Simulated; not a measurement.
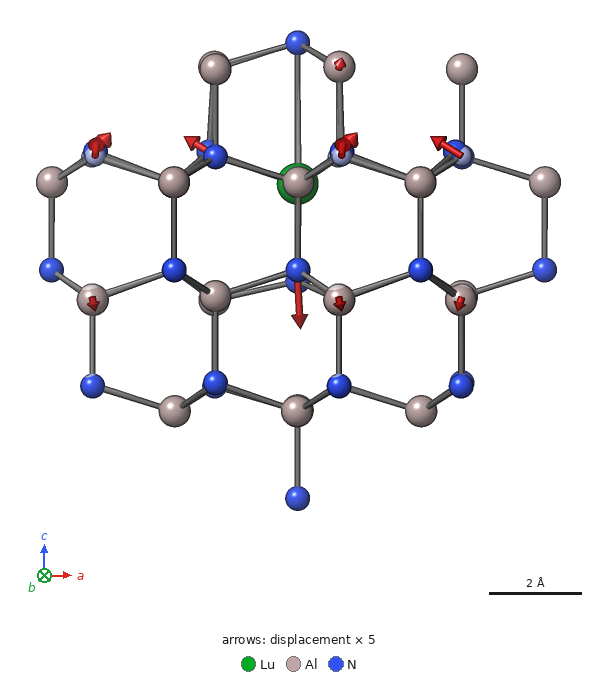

A relaxation of a defect cell of composition LuAl15N16. The starting structure is drawn faded, the final one solid; red arrows show the displacements, magnified 5 times.

A ball-and-stick model of the atoms within 5.8 Å of the atom that moves most (axes of the cell of the calculation (origin shifted)), seen along the b axis.

Computed with an electronic-structure code, DFT PBEsol, scalar-relativistic, plane waves, PAW. Set-up: plane-wave cutoff 420 eV; k-point mesh 2 × 2 × 2; occupations gaussian; smearing width 0.02 eV; no spin polarisation; atoms relaxed in a fixed cell; force threshold 0.03 eV/Å; at most 40 steps.

**Atoms of which element are displaced furthest, and by how much?**

Nitrogen: up to 0.27 Å, against 0.07 Å for aluminium.

**Describe the change and its energy.**

The energy falls by 2.268 eV per cell of the calculation in 3 accepted moves (4 points after the start). The largest force component goes from 8 to 0.027 eV/Å. 1 step only repeated the SCF at the same geometry. The atom that moves furthest is an N atom (0.27 Å roughly along −c). By element the largest moves are N 0.27 Å, Al 0.07 Å, Lu 0.05 Å. The lattice vectors keep their values. Near-neighbour distances that change, for instance: Lu–N 1.845 → 2.131 Å, Lu–N 1.857 → 2.063 Å, Lu–N 1.940 → 2.063 Å, Al–Lu 3.015 → 3.126 Å. Among the angles between lasting bonds that change: N–Al–N 110.7° → 101.9°, N–Al–N 109.6° → 101.9°, Lu–N–Al 110.4° → 102.7°.

Limits of the set-up: the periodic images lie only 6.2 Å apart, so the values are limited by the cell's size.

Cost: a run of the PBEsol relaxation behind this (32 atoms in its input) took 16 s (wall time) on 8 threads of Arm Neoverse V1, with a peak memory of 1.6 GiB. Command: `dft run input.yaml --threads 8 --pin off --max-ram 14336MiB --backend cpu --events-out ev --progress --plain --runs-dir out`. The host was shared, and the program was a development build.
